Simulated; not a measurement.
System: TiAl₃, space group I4/mmm (No. 139).

Structure:
```
CELL_PARAMETERS angstrom
-1.91111 1.91111 4.28067
1.91111 -1.91111 4.28067
1.91111 1.91111 -4.28067
ATOMIC_POSITIONS crystal
Ti 0.00000 0.00000 0.00000
Al 0.50000 0.50000 0.00000
Al 0.75000 0.25000 0.50000
Al 0.25000 0.75000 0.50000
```

Method: volume and cell lengths of one structure relaxed by several density functionals; plane waves with PAW datasets, Γ-centred k mesh. All runs: no spin polarisation.

- occupations: Gaussian
- smearing width: 0.1 eV

The space group named is that of the starting cell.

Predict the volume by functional. The cases: PBEsol; PBE; PBE+D3(BJ).

PBE+D3(BJ) gives 15.294 Å³/atom, PBEsol 15.568 Å³/atom and PBE 15.938 Å³/atom.

```json
{"functional": "PBEsol", "volume (Å³/atom)": "15.568"}
{"functional": "PBE", "volume (Å³/atom)": "15.938"}
{"functional": "PBE+D3(BJ)", "volume (Å³/atom)": "15.294"}
```

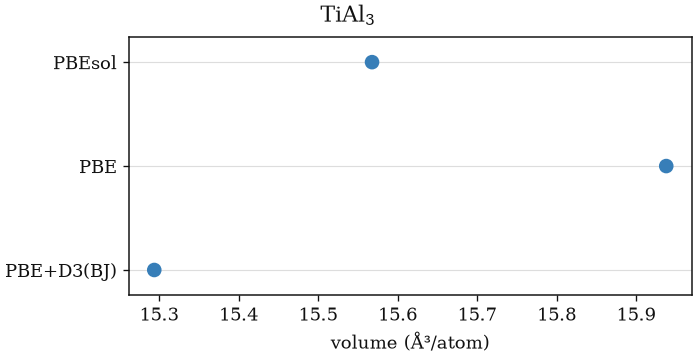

Time and hardware: 3 of the runs behind this (inputs of 4 atoms) took 82 s to 2.2 min of wall time each, on one thread of AMD EPYC (Zen 3) or Arm Neoverse V2. The hosts were shared, so the times are rough. The program was a development build.
